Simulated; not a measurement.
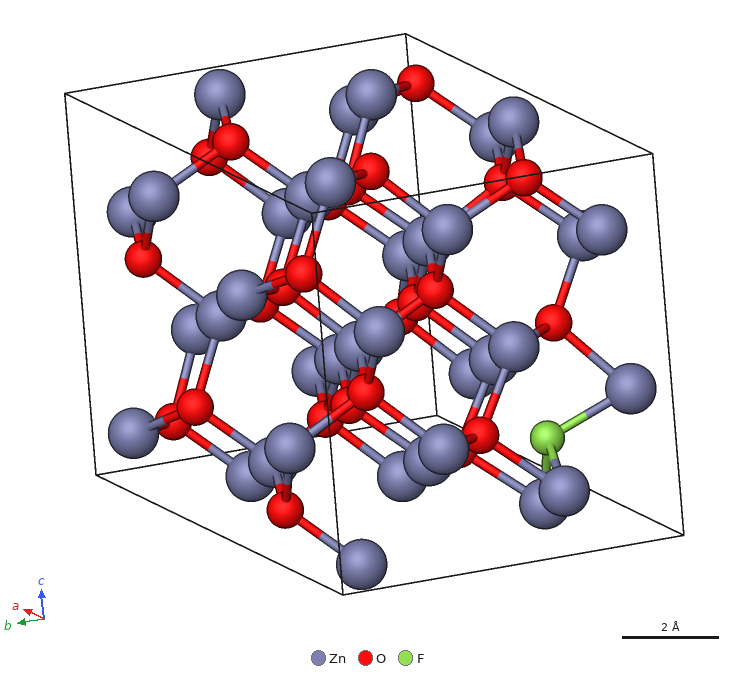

The figure gives a ball-and-stick picture of the atoms, viewed from a general direction. One simulation cell is framed, with atoms on its boundary repeated. Cell: a = 8.428 Å, b = 8.428 Å, c = 8.428 Å, α = 84.74°, β = 84.74°, γ = 84.74°.

Summary of the structure:

- The structure is one of Zn$_{24}$O$_{24}$F.
- It is rhombohedral (trigonal R), space group R3 (No. 146).
- Counting shared atoms by their share gives 24 Zn, 24 O, 1 F, or 49 atoms.
- Around each O lie four Zn in a distorted tetrahedral arrangement at about 1.9 to 2.1 Å. F bonds to three Zn in a trigonal pyramidal arrangement at about 2.0 Å.
- With all contacts inside bonding distance counted, the coordination numbers are Zn 4 to 5 (mean 4.1).
- The bonds build a three-dimensional framework.

The model was built from a structure listed in the Materials Project, repeated into a supercell with a point defect put in. The atoms were relaxed in a fixed cell with DFT PBE, scalar-relativistic, plane waves, PAW.

Run time: a run of the PBE relaxation behind this (49 atoms in its input) took 77 s of wall time on 4 threads of Arm Neoverse V1, with a peak memory of 1.8 GiB. The host was shared, so the time is rough. The program was a development build.
